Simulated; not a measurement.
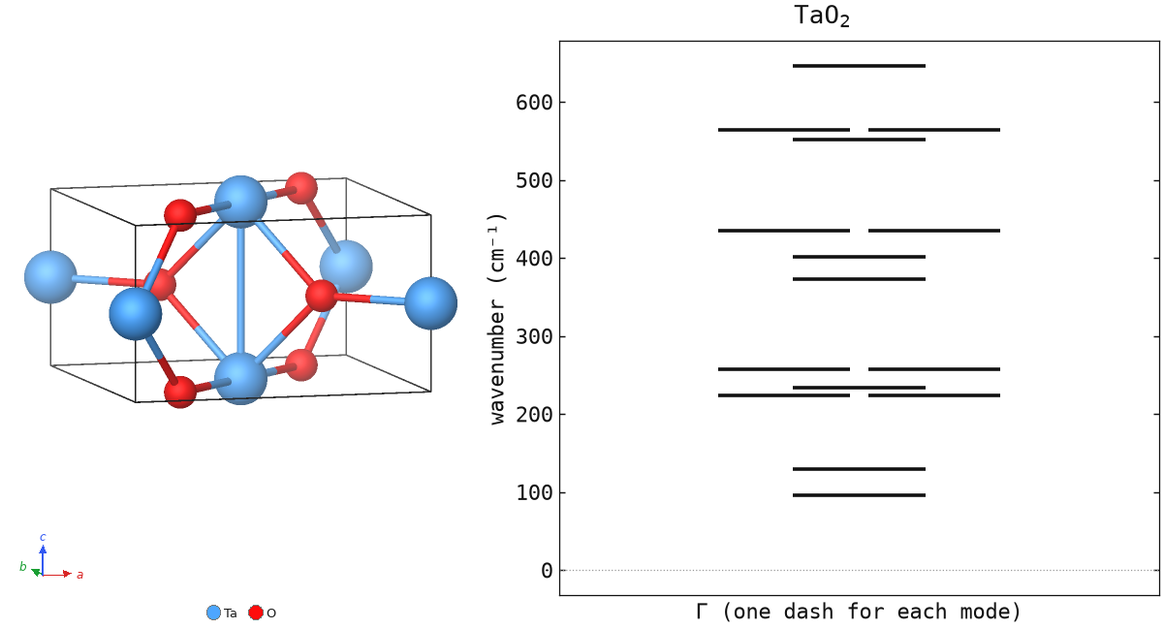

The plot gives the computed zone-centre optical phonon frequencies (the three acoustic modes are left out) for TaO₂, space group P4_2/mnm (No. 136). The conventional cell is drawn beside the plot.

Starting cell:
```cif
data_structure
_symmetry_space_group_name_H-M 'P 1'
_symmetry_Int_Tables_number 1
_cell_length_a 4.9874
_cell_length_b 4.9874
_cell_length_c 2.8908
_cell_angle_alpha 90.000
_cell_angle_beta 90.000
_cell_angle_gamma 90.000
_cell_volume 71.91
loop_
_atom_site_label
_atom_site_type_symbol
_atom_site_fract_x
_atom_site_fract_y
_atom_site_fract_z
_atom_site_occupancy
Ta1 Ta 0.00000 0.00000 0.50000 1
Ta2 Ta 0.50000 0.50000 0.00000 1
O1 O 0.71281 0.28719 0.50000 1
O2 O 0.28719 0.71281 0.50000 1
O3 O 0.21281 0.21281 0.00000 1
O4 O 0.78719 0.78719 0.00000 1
```

Calculation: harmonic phonon frequencies at the zone centre with atoms at rest in the given cell, without the long-range term of polar modes, the three translations left out, imaginary frequencies are negative; plane waves with PAW datasets, Γ-centred k mesh. Level: PBE, no spin polarisation.

- wave cutoff: 420 eV
- k mesh: 8×8×14
- occupations: Fermi–Dirac
- smearing width: 0.15 eV
- pressure: 0 GPa
- phonon method: linear response

**What do the frequencies say about stability?**

No frequency is imaginary, so the structure is stable to these displacements (zone-boundary modes weren't tested here).

**Where does the highest mode lie?**

The highest mode lies at 646.1 cm⁻¹.

Keep in mind: metal sensitive to the k mesh.

The computed values:

| frequency (cm⁻¹) |
| --- |
| 95.3 |
| 129.9 |
| 223.2 |
| 223.2 |
| 234.2 |
| 257.5 |
| 257.5 |
| 372.4 |
| 401.0 |
| 434.3 |
| 434.3 |
| 551.4 |
| 564.3 |
| 564.3 |
| 646.1 |

Time and hardware: a run of the PBE phonon calculation behind this took 6.7 min of wall time on one thread of Intel Xeon Platinum 8259CL (Skylake/Cascade Lake), with a peak memory of 1.9 GiB. Command: `dft run input.yaml --threads 1 --pin off --max-ram 2560MiB --backend cpu --events-out ev --progress --plain --runs-dir out`. The host was shared, and the program was a development build.
